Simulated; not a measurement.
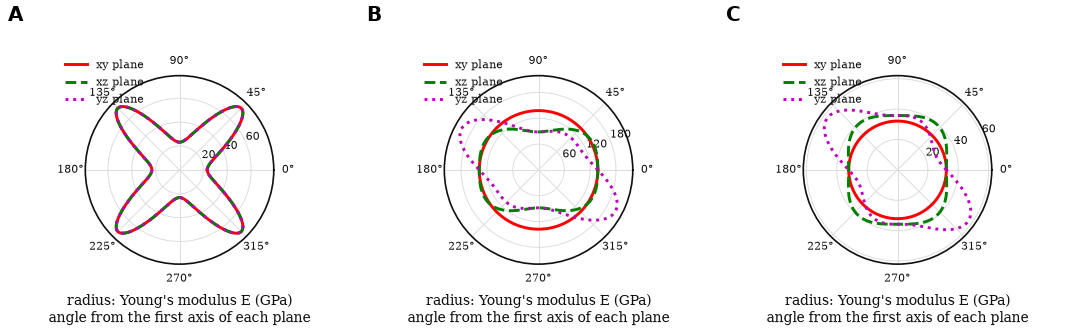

Each panel shows the Young's modulus as a function of direction in the xy, xz and yz planes for one of these solids: HgTe, P3_121 (No. 152), 29.9 Å³/atom, ions relaxed; InP₃, R-3m (No. 166), 19.6 Å³/atom, ions clamped; SiC₂N₄, Pn-3m (No. 224), 21.2 Å³/atom, ions clamped.

Calculation: elastic stress-strain coefficients at zero temperature from small strains of the given cell, Voigt order xx yy zz yz xz xy, Cartesian axes of the cell vectors; plane waves with PAW datasets, Γ-centred k mesh. Level: PBEsol, no spin polarisation.

Which panel belongs to which solid?

Answer. A is SiC₂N₄ (E along x, y, z: 23.2, 23.2, 23.2 GPa); B is InP₃ (E along x, y, z: 138, 138, 88.2 GPa); C is HgTe (E along x, y, z: 32.1, 32.1, 35.8 GPa).

For HgTe, limits of the calculation: a crossing between the sampled k points may be missed.

For InP₃, limits of the calculation: metal sensitive to the k mesh.

Timing: 3 timed runs behind this (PBEsol elastic-constant; inputs of 6 to 14 atoms) took 38 s to 22 min of wall time each, on 4 threads of Arm Neoverse N1 or Intel Xeon Platinum 8375C (Ice Lake). The hosts were shared, and the program was a development build.
